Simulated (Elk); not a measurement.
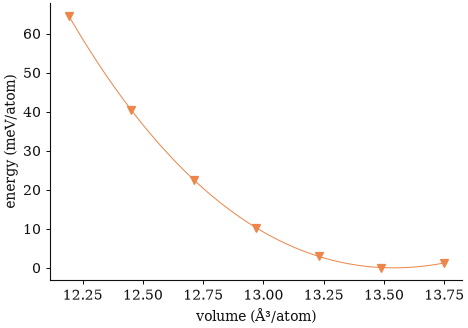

Method: all-electron LAPW DFT, no spin polarisation; energies at scaled volumes of the given cell, shape and fractions fixed, counted from the fit's minimum, third-order Birch-Murnaghan fit (Elk 11.2.3 (patched build)). Level: PBE.

k mesh 10×10×10; occupations Fermi–Dirac; smearing width 0.05 eV; potentials APW+lo converged; program settings rgkmax 10.

Structure:
```yaml
crystal:
  lattice:
    - [0.00000, 2.34950, 2.34950]
    - [2.34950, 0.00000, 2.34950]
    - [2.34950, 2.34950, 0.00000]
  atoms:
    - { symbol: Cd, position: [0.00000, 0.00000, 0.00000] }
    - { symbol: O, position: [0.50000, 0.50000, 0.50000] }
```

**Figure.** Energy against volume for CdO, space group Fm-3m (No. 225).

A third-order Birch–Murnaghan fit gives V0 = 13.54 Å³/atom, B0 = 126 GPa and B′ = 4.7. The energy is 64.63 meV/atom at volume 12.19 Å³/atom and 1.22 meV/atom at 13.75 Å³/atom; the lowest computed point is at volume 13.49 Å³/atom (0.07 meV/atom).

Timing: the PBE equation of state behind this (2 atoms in its input) took 2.8 min of wall time on 4 threads of Arm Neoverse V2. Launch command: `OMP_NUM_THREADS=4 elk`. The host was shared with other jobs, which can slow a run.
